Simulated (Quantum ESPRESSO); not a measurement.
**Run report: WC, projected density-of-states run (part 2 of 2)**

The same run, continued: WC (Fm-3m, 2 atoms in the cell); Kohn-Sham DFT of a periodic cell, PBEsol, DFT+U, GBRV 1.5 PBEsol, no spin polarisation (Quantum ESPRESSO 7.5); cutoff 761.92 eV, 10×10×10 k-mesh, fermi-dirac of 0.05 eV. The structure derives from a Materials Project entry.

Geometry of the input (Å; fractional positions):
```
0.0000  2.1927  2.1927
2.1927  0.0000  2.1927
2.1927  2.1927  0.0000
W  0.0000  0.0000  0.0000
C  0.5000  0.5000  0.5000
```

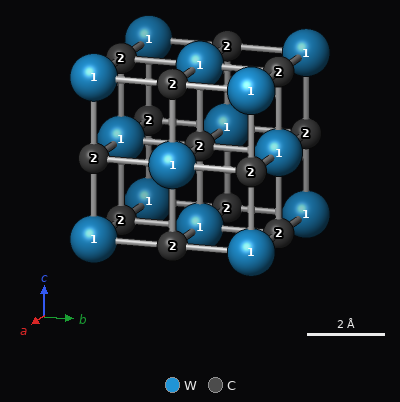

The input geometry (ball-and-stick view of the cell 4 times as large as that of the calculation, set on its symmetry axes, seen slightly off an axis; atoms are numbered from 1 in the order of the input). An atom can appear more than once, as a periodic image.

The program's output, continued:
```
   -53.7803 -18.2784 -17.8772 -17.8756   9.1350  13.5497  15.6304  16.0251
    21.0323  22.5931  23.3358  27.8024  28.5152  30.2997  34.2960  35.2314
    35.6992  41.9069

          k =-0.2828-0.4243 0.4243 (  1003 PWs)   bands (ev):

   -53.7744 -18.3578 -17.8979 -17.8774  10.2532  12.3713  15.3879  15.5206
    22.1603  22.9077  23.8917  27.4261  29.6171  30.4674  33.6462  34.2000
    35.3466  43.8544

          k =-0.2121-0.3536 0.3536 (  1008 PWs)   bands (ev):

   -53.7757 -18.3401 -17.9073 -17.8638   9.9894  12.6447  15.4361  15.5571
    22.2734  22.5941  23.6473  27.7807  29.0028  30.5661  34.0180  34.6249
    35.1395  43.3450

          k =-0.1414-0.2828 0.2828 (  1007 PWs)   bands (ev):

   -53.7835 -18.2324 -17.8993 -17.8415   8.7553  14.0139  15.7834  16.0678
    21.1568  22.0180  23.0798  26.8244  29.5269  29.5669  34.4907  35.2251
    36.9527  41.1120

          k =-0.0707-0.2121 0.2121 (   995 PWs)   bands (ev):

   -53.7945 -18.0742 -17.8752 -17.8190   7.5550  15.6158  16.5505  16.8115
    20.1029  21.4312  22.3031  24.7004  27.4866  30.3042  34.0226  36.6642
    40.2989  40.3285

          k = 0.0000-0.1414 0.1414 (   989 PWs)   bands (ev):

   -53.8045 -17.9294 -17.8394 -17.8049   6.6534  17.2448  17.6357  17.6751
    19.4208  20.6746  21.8766  22.9815  25.1556  29.4865  32.8639  39.4000
    41.5733  43.7290

          k = 0.2828-0.0000 0.0000 (   990 PWs)   bands (ev):

   -53.7964 -17.9904 -17.8706 -17.8706   7.2314  15.5415  17.7231  18.3406
    18.3406  21.5469  23.0653  23.0653  25.8026  31.1949  34.3476  38.5504
    39.1192  39.1192

          k = 0.3536 0.0707-0.0707 (   999 PWs)   bands (ev):

   -53.7874 -18.1039 -17.8991 -17.8979   7.9154  14.7522  16.7873  17.8461
    18.8781  22.0614  23.5136  24.2958  27.0562  32.1038  34.7842  36.0125
    37.6556  39.5918

          k = 0.4243 0.1414-0.1414 (  1005 PWs)   bands (ev):

   -53.7781 -18.2253 -17.9356 -17.9154   8.7801  14.0723  15.9647  16.9546
    19.7297  22.9225  23.8306  25.8796  28.3180  31.7788  32.8826  36.2274
    36.3199  41.6422

          k =-0.2121-0.4950 0.4950 (  1006 PWs)   bands (ev):

   -53.7718 -18.2991 -17.9795 -17.9134   9.5944  13.3805  15.6161  16.2135
    20.8203  23.1526  23.9266  27.7222  28.2953  30.8612  32.8232  35.6607
    35.7025  43.1120

          k =-0.1414-0.4243 0.4243 (  1004 PWs)   bands (ev):

   -53.7711 -18.3016 -18.0106 -17.8938   9.9482  12.9915  15.6264  15.7889
    22.1230  22.4820  23.5949  27.5858  29.6334  29.8197  33.8454  34.6873
    36.0200  42.9010

          k =-0.0707-0.3536 0.3536 (  1010 PWs)   bands (ev):

   -53.7764 -18.2414 -18.0076 -17.8640   9.4177  13.4599  15.7211  15.8225
    21.4476  22.9543  23.5501  25.9026  29.7643  30.5064  34.0417  34.7646
    37.2436  41.7309

          k = 0.0000-0.2828 0.2828 (   999 PWs)   bands (ev):

   -53.7853 -18.1548 -17.9562 -17.8354   8.4456  14.5001  15.9962  16.2065
    20.5565  22.7632  23.2330  24.5777  29.4948  30.2763  34.3501  34.9967
    39.3680  41.7716

          k = 0.4243 0.0000-0.0000 (  1018 PWs)   bands (ev):

   -53.7807 -18.1527 -17.9350 -17.9350   8.1442  14.6178  16.8296  18.5119
    18.5119  22.1010  24.1308  24.1308  27.1934  32.4649  34.1296  37.0783
    37.7206  37.7206

          k = 0.4950 0.0707-0.0707 (  1015 PWs)   bands (ev):

   -53.7732 -18.2284 -17.9747 -17.9573   8.5085  14.7014  16.2571  18.1392
    18.9874  22.9209  24.1932  24.5446  28.1073  30.8934  33.4145  37.0028
    37.4064  39.8621

          k =-0.1414-0.5657 0.5657 (  1008 PWs)   bands (ev):

   -53.7678 -18.2651 -18.0398 -17.9576   8.9585  14.6592  15.8282  17.2796
    19.6924  23.4789  24.0735  25.6977  28.1418  30.5871  32.8535  36.3990
    37.3439  41.8844

          k =-0.0707-0.4950 0.4950 (  1003 PWs)   bands (ev):

   -53.7667 -18.2397 -18.1151 -17.9358   9.4270  14.1166  15.7189  16.5036
    20.7085  22.9280  24.0868  26.9015  27.7588  31.5952  33.1167  34.6925
    37.9094  41.6275

          k =-0.0000-0.4243 0.4243 (  1007 PWs)   bands (ev):

   -53.7700 -18.2149 -18.1191 -17.9001   9.6977  13.5037  15.6866  15.9689
    22.1050  22.1320  24.1570  25.7093  29.6886  31.2653  33.4103  34.2947
    38.1680  40.5627

          k = 0.5657-0.0000 0.0000 (  1006 PWs)   bands (ev):

   -53.7676 -18.2781 -17.9869 -17.9869   8.3946  15.3402  16.2135  18.9781
    18.9781  22.5978  24.2324  24.2324  28.2937  29.0508  33.8200  38.3819
    38.3819  39.3424

          k =-0.0707-0.6364 0.6364 (  1005 PWs)   bands (ev):

   -53.7640 -18.3000 -18.0244 -17.9932   8.5131  15.7381  15.9638  18.5240
    19.2190  23.5419  24.0993  24.1087  27.5503  29.3694  33.4919  37.9000
    38.9121  41.0061

          k = 0.0000-0.5657 0.5657 (  1015 PWs)   bands (ev):

   -53.7639 -18.2655 -18.0936 -17.9737   8.8787  15.2485  15.8873  17.4813
    19.6072  23.4797  24.2282  25.6425  26.8698  30.7344  33.2873  36.1665
    39.2902  40.9491

          k =-0.7071 0.0000 0.0000 (   998 PWs)   bands (ev):

   -53.7623 -18.3247 -18.0067 -18.0067   8.3542  15.9969  16.1147  19.2626
    19.2626  22.8016  24.0284  24.0284  27.1265  29.0300  33.5149  39.4520
    39.4520  40.1934

          k = 0.2828 0.1414 0.0000 (  1000 PWs)   bands (ev):

   -53.7933 -18.0568 -17.8943 -17.8402   7.5722  15.3241  16.8882  17.2033
    19.4555  21.7981  23.0000  23.8276  27.0927  31.0377  34.4258  36.2558
    39.7870  40.4100

          k = 0.3536 0.2121-0.0707 (  1008 PWs)   bands (ev):

   -53.7832 -18.1820 -17.9399 -17.8605   8.5395  14.2755  16.0765  16.4792
    20.2173  22.6042  23.4272  25.3037  28.6886  31.0954  34.2245  35.0318
    37.9668  41.2933

          k =-0.2828-0.4243 0.5657 (  1014 PWs)   bands (ev):

   -53.7749 -18.2861 -17.9634 -17.8849   9.5437  13.2854  15.6238  15.9723
    21.2009  22.9511  23.7050  27.1266  28.7853  30.8590  33.7981  34.6373
    36.3024  42.7999

          k =-0.2121-0.3536 0.4950 (  1012 PWs)   bands (ev):

   -53.7717 -18.3260 -17.9696 -17.8963  10.0640  12.7795  15.5533  15.7322
    22.1748  22.4695  23.7682  28.0938  29.0723  29.9669  33.8414  35.0367
    35.1701  43.6726

          k = 0.4243 0.1414-0.0000 (  1013 PWs)   bands (ev):

   -53.7793 -18.1806 -17.9620 -17.9114   8.4664  14.4071  16.3428  17.3064
    19.4229  22.8374  24.0603  24.4677  28.0375  32.4317  33.1059  35.5552
    38.2150  39.6182

          k =-0.2121-0.4950 0.6364 (  1014 PWs)   bands (ev):

   -53.7719 -18.2438 -18.0153 -17.9331   9.0635  14.1892  15.8485  16.6816
    20.2368  23.3524  24.0150  25.4353  28.6579  31.6718  32.5513  35.3257
    37.6070  41.4140

          k =-0.1414-0.4243 0.5657 (  1009 PWs)   bands (ev):

   -53.7682 -18.2652 -18.0604 -17.9381   9.5312  13.8494  15.6791  16.2584
    21.1609  22.7818  23.9201  27.2072  27.8600  31.4046  33.2591  35.0940
    36.7867  42.5030

          k =-0.0707-0.3536 0.4950 (  1010 PWs)   bands (ev):

   -53.7695 -18.2460 -18.0787 -17.9176   9.6461  13.6118  15.6812  16.0238
    21.8632  22.3395  23.9314  26.3001  28.9302  31.4324  33.8833  34.1510
    37.3447  41.4950

          k = 0.0000-0.2828 0.4243 (  1011 PWs)   bands (ev):

   -53.7752 -18.2173 -18.0324 -17.8856   9.2435  13.7773  15.8536  16.0211
    20.9546  23.2418  23.9829  25.0133  29.3451  31.3942  33.8577  34.1963
    38.1698  40.9247

          k =-0.1414-0.5657 0.7071 (  1009 PWs)   bands (ev):

   -53.7676 -18.2653 -18.0166 -17.9798   8.6801  15.1311  15.9660  17.5940
    19.7070  23.5441  24.2183  24.2748  28.2961  29.9899  33.3908  36.6299
    38.3601  40.7818

          k =-0.0707-0.4950 0.6364 (  1011 PWs)   bands (ev):

   -53.7648 -18.2540 -18.0820 -17.9839   8.9879  15.1767  15.7907  16.8196
    20.3676  23.3831  24.0775  25.3373  27.2968  31.2851  33.3298  35.9235
    38.4158  41.9084

          k = 0.0000-0.4243 0.5657 (  1008 PWs)   bands (ev):

   -53.7657 -18.1889 -18.1664 -17.9575   9.3717  14.4513  15.7143  16.3650
    21.1182  22.6790  24.2287  26.1505  27.3873  32.7242  33.5207  34.1681
    38.4183  40.7672

          k =-0.7071 0.1414 0.0000 (  1004 PWs)   bands (ev):

   -53.7630 -18.2946 -18.0374 -18.0080   8.6201  15.8263  15.9876  17.6134
    19.9352  23.8367  24.0316  24.0728  27.0920  30.0369  33.4347  37.4708
    39.2757  41.5356

          k =-0.1414-0.4243 0.7071 (  1025 PWs)   bands (ev):

   -53.7671 -18.2271 -18.0939 -17.9648   9.2785  14.5222  15.7039  16.2857
    21.2321  22.8579  24.1978  25.2756  28.0434  32.3027  33.3387  34.7450
    38.0289  41.1867

          k =-0.0707-0.3536 0.6364 (  1012 PWs)   bands (ev):

   -53.7654 -18.2008 -18.1381 -17.9825   9.3571  14.6870  15.6825  16.1311
    21.9790  22.1628  24.0543  25.9922  27.0342  33.3419  33.5746  34.5932
    37.5175  41.8388

          k =-0.7071 0.2828 0.0000 (  1020 PWs)   bands (ev):

   -53.7641 -18.2155 -18.1173 -18.0100   9.1437  15.6628  15.7521  15.7917
    21.4361  22.9671  24.0368  25.0994  26.8277  32.7609  33.8326  35.2972
    38.0302  41.3844

     the Fermi energy is    21.8381 ev

!    total energy              =    -170.03303498 Ry
     estimated scf accuracy    <          1.2E-10 Ry
     smearing contrib. (-TS)   =      -0.00053185 Ry
     internal energy E=F+TS    =    -170.03250312 Ry

     The total energy is F=E-TS. E is the sum of the following terms:
     one-electron contribution =     -10.55075081 Ry
     hartree contribution      =      16.72738162 Ry
     xc contribution           =     -44.64756618 Ry
     ewald contribution        =    -132.01662479 Ry
     Hubbard energy            =       0.45505703 Ry

     convergence has been achieved in  11 iterations

     negative rho (up, down):  6.543E-02 0.000E+00

     Forces acting on atoms (cartesian axes, Ry/au):

     atom    1 type  1   force =     0.00000000    0.00000000   -0.00000000
     atom    2 type  2   force =     0.00000000    0.00000000   -0.00000000

     Total force =     0.000000     Total SCF correction =     0.000000

     Computing stress (Cartesian axis) and pressure

     negative rho (up, down):  6.543E-02 0.000E+00
          total   stress  (Ry/bohr**3)                   (kbar)     P=      -83.80
  -0.00056968   0.00000000   0.00000000          -83.80        0.00        0.00
   0.00000000  -0.00056968   0.00000000            0.00      -83.80        0.00
   0.00000000   0.00000000  -0.00056968            0.00        0.00      -83.80

=------------------------------------------------------------------------------=
   JOB DONE.
=------------------------------------------------------------------------------=
```

File pp_density.out:
```
This program is part of the open-source Quantum ESPRESSO suite
     for quantum simulation of materials; please cite
         "P. Giannozzi et al., J. Phys.:Condens. Matter 21 395502 (2009);
         "P. Giannozzi et al., J. Phys.:Condens. Matter 29 465901 (2017);
         "P. Giannozzi et al., J. Chem. Phys. 152 154105 (2020);
          URL
     in publications or presentations arising from this work. More details at

     ./tmp/pwscf.save/

     IMPORTANT: XC functional enforced from input :
     Exchange-correlation= PBESOL
                           (   1   4  10   8   0   0   0)
     Any further DFT definition will be discarded
     Please, verify this is what you really want

     G-vector sticks info
     --------------------
     sticks:   dense  smooth     PW     G-vecs:    dense   smooth      PW
     Sum        1069     517    163                22899     7991    1459

     Using Slab Decomposition

     negative rho (up, down):  6.543E-02 0.000E+00

     Calling punch_plot, plot_num =   0
     Writing data to file  density.dat
     Reading data from file  density.dat

     Writing data to be plotted to file density.cube
     Plot Type: 3D                     Output format: Gaussian cube

=------------------------------------------------------------------------------=
   JOB DONE.
=------------------------------------------------------------------------------=
```

File pp_potential.out:
```
This program is part of the open-source Quantum ESPRESSO suite
     for quantum simulation of materials; please cite
         "P. Giannozzi et al., J. Phys.:Condens. Matter 21 395502 (2009);
         "P. Giannozzi et al., J. Phys.:Condens. Matter 29 465901 (2017);
         "P. Giannozzi et al., J. Chem. Phys. 152 154105 (2020);
          URL
     in publications or presentations arising from this work. More details at

     ./tmp/pwscf.save/

     IMPORTANT: XC functional enforced from input :
     Exchange-correlation= PBESOL
                           (   1   4  10   8   0   0   0)
     Any further DFT definition will be discarded
     Please, verify this is what you really want

     G-vector sticks info
     --------------------
     sticks:   dense  smooth     PW     G-vecs:    dense   smooth      PW
     Sum        1069     517    163                22899     7991    1459

     Using Slab Decomposition

     negative rho (up, down):  6.543E-02 0.000E+00

     Calling punch_plot, plot_num =  11
     Writing data to file  potential.dat
     Reading data from file  potential.dat

     Writing data to be plotted to file potential.cube
     Plot Type: 3D                     Output format: Gaussian cube

=------------------------------------------------------------------------------=
   JOB DONE.
=------------------------------------------------------------------------------=
```

File projwfc.out:
```
This program is part of the open-source Quantum ESPRESSO suite
     for quantum simulation of materials; please cite
         "P. Giannozzi et al., J. Phys.:Condens. Matter 21 395502 (2009);
         "P. Giannozzi et al., J. Phys.:Condens. Matter 29 465901 (2017);
         "P. Giannozzi et al., J. Chem. Phys. 152 154105 (2020);
          URL
     in publications or presentations arising from this work. More details at

     ./tmp/pwscf.save/

     IMPORTANT: XC functional enforced from input :
     Exchange-correlation= PBESOL
                           (   1   4  10   8   0   0   0)
     Any further DFT definition will be discarded
     Please, verify this is what you really want

     G-vector sticks info
     --------------------
     sticks:   dense  smooth     PW     G-vecs:    dense   smooth      PW
     Sum        1069     517    163                22899     7991    1459

     Using Slab Decomposition

     negative rho (up, down):  6.543E-02 0.000E+00

     Optimized tetrahedron method (read from file)
     [opt_tetra]  Optimized tetrahedron method is used.

     Calling projwave ....
     Subspace diagonalization in iterative solution of the eigenvalue problem:
     a serial algorithm will be used

  Problem Sizes
  natomwfc =           17
  nbnd     =           18
  nkstot   =          120
  npwx     =         1025
  nkb      =           34

     Atomic states used for projection
     (read from pseudopotential files):

     state #   1: atom   1 (W  ), wfc  1 (l=0 m= 1)
     state #   2: atom   1 (W  ), wfc  2 (l=1 m= 1)
     state #   3: atom   1 (W  ), wfc  2 (l=1 m= 2)
     state #   4: atom   1 (W  ), wfc  2 (l=1 m= 3)
     state #   5: atom   1 (W  ), wfc  3 (l=2 m= 1)
     state #   6: atom   1 (W  ), wfc  3 (l=2 m= 2)
     state #   7: atom   1 (W  ), wfc  3 (l=2 m= 3)
     state #   8: atom   1 (W  ), wfc  3 (l=2 m= 4)
     state #   9: atom   1 (W  ), wfc  3 (l=2 m= 5)
     state #  10: atom   1 (W  ), wfc  4 (l=0 m= 1)
     state #  11: atom   1 (W  ), wfc  5 (l=1 m= 1)
     state #  12: atom   1 (W  ), wfc  5 (l=1 m= 2)
     state #  13: atom   1 (W  ), wfc  5 (l=1 m= 3)
     state #  14: atom   2 (C  ), wfc  1 (l=0 m= 1)
     state #  15: atom   2 (C  ), wfc  2 (l=1 m= 1)
     state #  16: atom   2 (C  ), wfc  2 (l=1 m= 2)
     state #  17: atom   2 (C  ), wfc  2 (l=1 m= 3)

[... projections at each k point ...]
Lowdin Charges:

     Atom #   1: total charge =  13.7296, s =  2.2540,
     Atom #   1: total charge =  13.7296, p =  6.9258, pz=  2.3086, px=  2.3086, py=  2.3086,
     Atom #   1: total charge =  13.7296, d =  4.5497, dz2=  0.8583, dxz=  0.9444, dyz=  0.9444, dx2-y2=  0.8583, dxy=  0.9444,
     Atom #   2: total charge =   4.2384, s =  1.0061,
     Atom #   2: total charge =   4.2384, p =  3.2323, pz=  1.0774, px=  1.0774, py=  1.0774,
     Atom #   2: total charge =   4.2384, d =  0.0000, dz2=  0.0000, dxz=  0.0000, dyz=  0.0000, dx2-y2=  0.0000, dxy=  0.0000,
     Spilling Parameter:   0.0018

=------------------------------------------------------------------------------=
   JOB DONE.
=------------------------------------------------------------------------------=
```

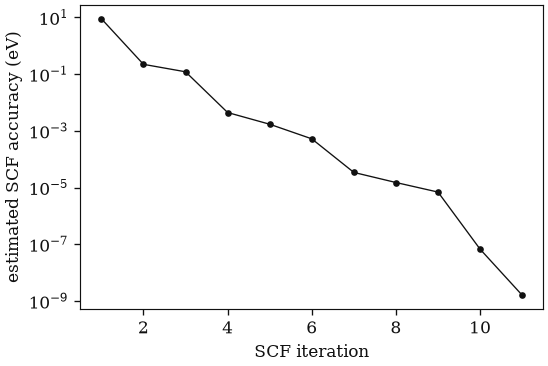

Convergence of the self-consistent field: estimated SCF accuracy against the iteration. The field takes 11 iterations in all.

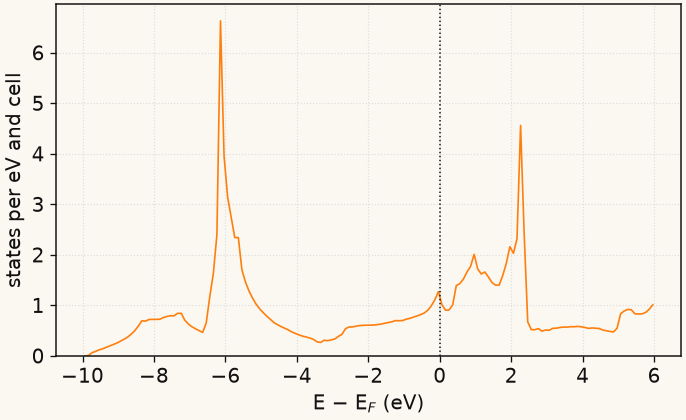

Density of states from the levels on the mesh of the run, whose fine structure reflects that mesh, with energies from the Fermi level of the run. At the top of the window the curve may fall because the computed bands end.

Summary:

```json
{"quantity": "outcome", "value": "converged"}
{"quantity": "space group (tolerance 0.01 Å)", "value": "Fm-3m (225)"}
{"quantity": "electrons treated", "value": "18"}
{"quantity": "free energy", "value": "−2313.4173 eV"}
{"quantity": "Fermi energy", "value": "21.838 eV"}
{"quantity": "gap on the k-point mesh", "value": "none (metallic)"}
{"quantity": "pressure", "value": "−8.38 GPa"}
{"quantity": "largest force (length of the vector)", "value": "under 0.001 eV/Å"}
{"quantity": "wall time", "value": "37 s (CPU time 68 s)"}
{"quantity": "peak memory", "value": "0.28 GiB"}
```

Notes on the run: negative rho. Spin–orbit coupling is left out, which matters for W. The cell is under a tension of 8.4 GPa at this level, so it is not at its volume of zero pressure.

Hardware: 2 MPI ranks of Arm Neoverse V1. The host was shared with other jobs.
